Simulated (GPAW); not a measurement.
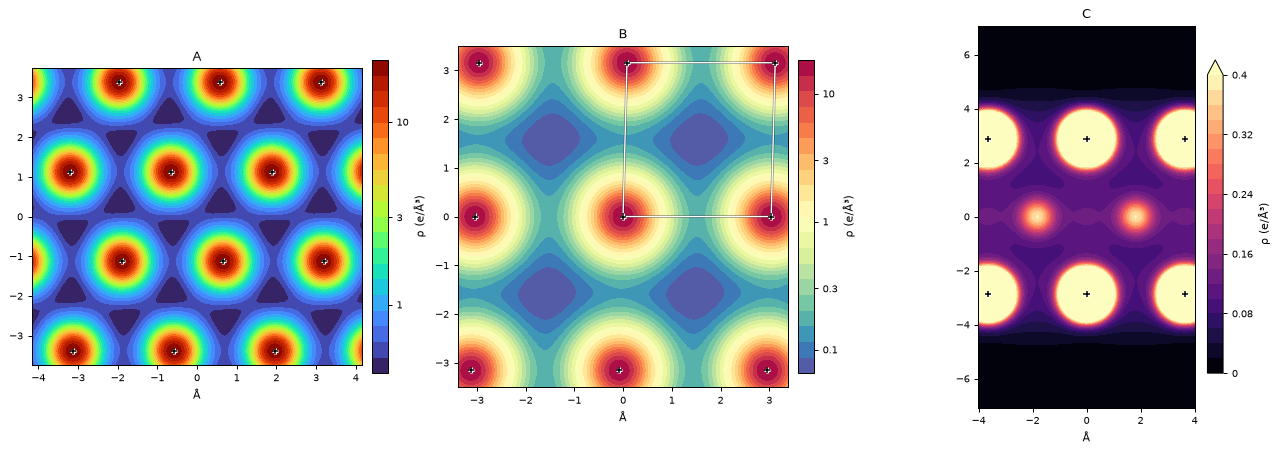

The valence electron density of 3 systems, each on a plane through atoms (crosses mark nuclei in the plane).

The calculation used Kohn-Sham DFT of a periodic cell, PBE, GPAW PAW data sets (gpaw-data 1.2.1) (GPAW).

System 1: Cd, the (011) plane of the conventional cell. Space group P-1; a cell that goes back to a database of computed crystals (as listed there, or changed since), not necessarily the ambient phase.

```xyz
1
Lattice="1.6142 2.5765 0.0313 -0.0458 1.7166 -2.5360 -1.6887 2.6195 0.0038" Properties=species:S:1:pos:R:3 pbc="T T T"
Cd    0.0000    0.0000    0.0000
```

System 2: Y (slab), the (100) plane of the calculation cell, a cut from vacuum to vacuum. 

```
CELL_PARAMETERS angstrom
3.65150 0.00000 0.00000
-1.82575 3.16229 0.00000
0.00000 0.00000 20.74740
ATOMIC_POSITIONS crystal
Y 0.33333 0.66667 0.36149
Y 0.66667 0.33333 0.50000
Y 0.33333 0.66667 0.63851
```

System 3: Ir, the (001) plane of the conventional cell. Space group P-1; computed pressure about 27 GPa in this cell.

Q: Which map belongs to which system?

A: Panel A is system 3, Ir: the plane holds Ir. Ir–Ir (2.54 Å): ρ at the midpoint is about 0.6 e/Å³. Panel B is system 1, Cd: the plane holds Cd. Cd–Cd (3.04 Å): ρ at the midpoint is about 0.18 e/Å³. Panel C is system 2, Y: the plane holds Y. Y–Y (3.65 Å): ρ at the midpoint is about 0.1 e/Å³.

Run times: 3 timed runs behind this (PBE single point) took 49 s to 2.1 min of wall time each, on one thread of various Arm Neoverse and Intel Xeon processors. The hosts were shared with other jobs.
